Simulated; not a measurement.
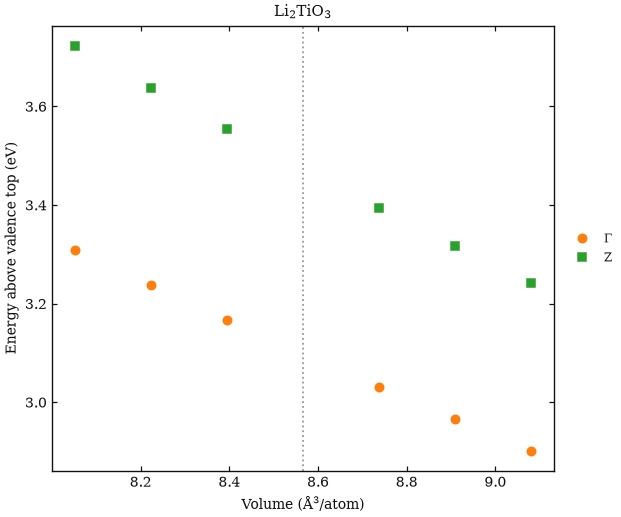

Lowest conduction level at each named k point, counted from the valence-band top at Γ. In reduced coordinates of the cell that was run, Z is (0, 0, 0.5). One run is left out (dotted line).

System: Li2TiO3, space group C2/c (No. 15), 12 atoms in the primitive cell. The cell is scaled at fixed shape and fractional positions. At 8.57 Å³/atom, a = 4.99 Å, b = 4.99 Å, c = 5.03 Å, α = 101.09°, β = 101.09°, γ = 118.02°. Level of theory: PBE, built-in PAW, no spin polarisation, no spin-orbit coupling, 7×7×6 k mesh, 420 eV cutoff.

```
      volume  Γ (eV)  Z (eV)
8.05 Å³/atom    3.31    3.72
8.22 Å³/atom    3.24    3.64
8.39 Å³/atom    3.17    3.55
8.74 Å³/atom    3.03    3.39
8.91 Å³/atom    2.97    3.32
9.08 Å³/atom    2.90    3.24
```

### Estimate the values at 8.57 Å³/atom.

Fits through the other points against the logarithm of the volume give 3.10 eV at Γ and 3.47 eV at Z (straight lines). The run itself gives 3.10 and 3.47 eV, within 0.01 eV of the estimates.

The smallest gap over all k points computed is 2.70, 2.65, 2.60, 2.56, 2.51, 2.47 and 2.42 eV in turn; it lies up to 0.61 eV under the lowest value plotted. LDA, GGA and most meta-GGA functionals understate gaps. The cell comes from a database of computed structures, and whether it is the stable form of this composition wasn't checked. A mesh with an odd division misses points of the zone boundary, where a smaller gap can lie.

Cost: 7 timed runs behind this (PBE single point; inputs of 12 atoms) needed 5.9 to 8.8 s of wall time each (median 6.5 s), on 4 threads of AMD EPYC 7R43 (Zen 3). Launch command: `dft run input.yaml --threads 4 --pin off --max-ram 11264MiB --backend cpu --events-out ev --progress --plain --runs-dir out`. The hosts were shared, and the program was a development build.
